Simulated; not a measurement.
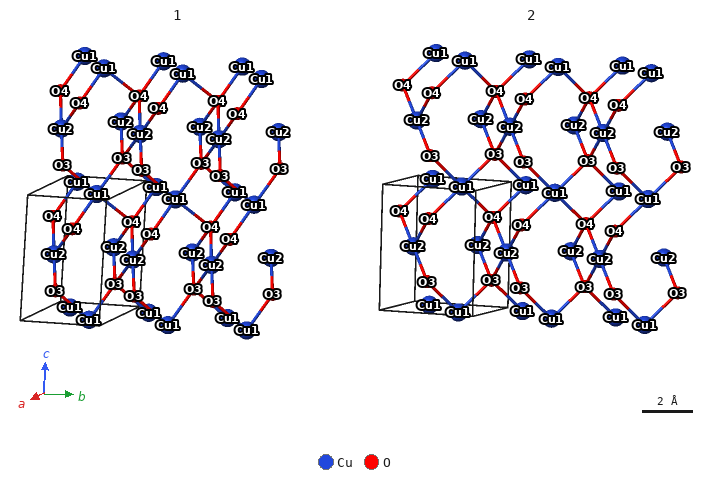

Two geometries of crystalline CuO (set up in Cc) (coarse preliminary run), drawn at one scale. One is the start of a relaxation, the other its converged end. A ball-and-stick model of the conventional cell (2 times the calculation's cell), repeated 1 × 3 × 2 with one cell outlined, seen slightly off an axis. Lengths and directions refer to the drawn axes.

Method: DFT r2SCAN, scalar-relativistic, plane waves, PAW. Settings: plane-wave cutoff 500 eV; k-point mesh 8 × 8 × 4; occupations gaussian; smearing width 0.1 eV; collinear spin; cell and atoms relaxed; force threshold 0.05 eV/Å; at most 80 steps.

Which of the two is the end point?

Answer. Structure 2 is the relaxed one. The energy falls by 48.1 meV per atom in 6 accepted moves (8 points after the start). Largest force component: 0.69 eV/Å at the start, 0.0089 eV/Å at the end. The pressure goes from 0.14 to −0.03 GPa. At 2 points the geometry stayed and the basis and grid were re-selected for the new cell (energy shift of 1.9 meV per atom at most each time). The largest moves relative to the cell, 0.34 Å, are those of O3 and O4. O3 goes along +b. Largest moves by element: O 0.34 Å, Cu 0.03 Å. Cell: a 4.689 → 4.113 Å (−12.3 %), b 3.427 → 4.055 Å (+18.3 %), c 5.132 → 5.160 Å (+0.5 %), β 99.7° → 89.7°. Volume +5.8 %. Some distances before and after: Cu1–O3 2.019 → 1.937 Å, Cu1–O4 1.977 → 1.936 Å, Cu1–O4 (another image) 1.907 → 1.937 Å. Bond angles that change, for instance: Cu1–O3–Cu2 146.0° → 116.3°, Cu1–O3–Cu2 101.7° → 115.8°, Cu1–O3–Cu2 106.3° → 115.9°. Within 0.06 Å the space group is Cc at the start and Cccm at the end; at a tighter tolerance it can be lower. Cost: 15 min on 1 thread of Intel(R) Xeon(R) Processor @ 2.50GHz (Skylake/Cascade Lake), on a shared host, peak memory 0.59 GiB.
